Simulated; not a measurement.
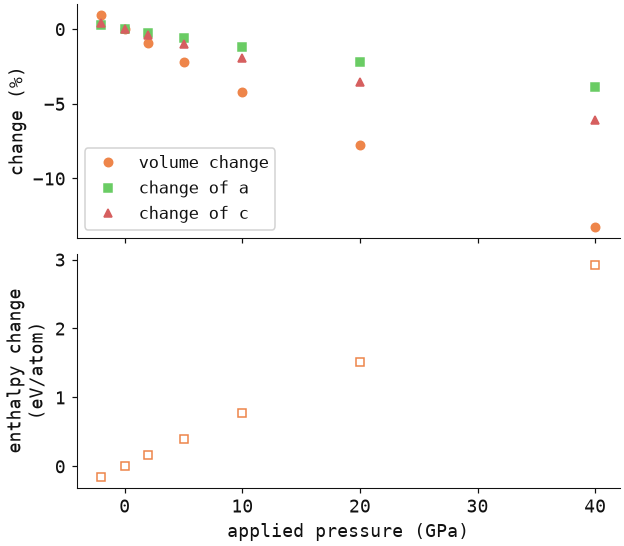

The picture above shows the volume change, change of a, change of c and enthalpy change against applied pressure for Ta₂H, space group P-4m2 (No. 115).

Cell as given: a = 3.347 Å, b = 3.347 Å, c = 3.393 Å, α = 90.00°, β = 90.00°, γ = 90.00°; 3 atoms.

Calculation: volume, enthalpy and cell of a crystal along a series of hydrostatic pressures at zero temperature, keeping its symmetry; changes are against the given cell; the k mesh follows the cell and the gap; plane waves with PAW datasets, Γ-centred k mesh; energies extrapolated to zero smearing. Level: PBEsol, no spin polarisation.

```tsv
setting	value
wave cutoff	420 eV
occupations	Gaussian
k mesh at zero pressure	12×12×12
smearing width at zero pressure	0.1 eV
```

The change of b equals the change of a.

**Read off the course of the volume change.**

It falls from 0.96 % at applied pressure −2 GPa to −13.28 % at 40 GPa.

**Read off the course of the change of a.**

It falls from 0.27 % at applied pressure −2 GPa to −3.89 % at 40 GPa.

The computed values:

```
applied pressure (GPa)  volume change (%)  change of a (%)  change of c (%)  enthalpy change (eV/atom)
                    -2               0.96             0.27             0.41                      -0.16
                     0               0.00             0.00             0.00                       0.00
                     2              -0.92            -0.25            -0.42                       0.16
                     5              -2.21            -0.61            -1.01                       0.39
                    10              -4.22            -1.18            -1.93                       0.77
                    20              -7.74            -2.21            -3.52                       1.52
                    40             -13.28            -3.89            -6.12                       2.93
```

Cost: 7 timed runs behind this (inputs of 3 atoms) took 29 to 70 s of wall time each (median 45 s), on one thread (processor not recorded). Among them: PBEsol cell relaxation, 70 s. The program was a development build.
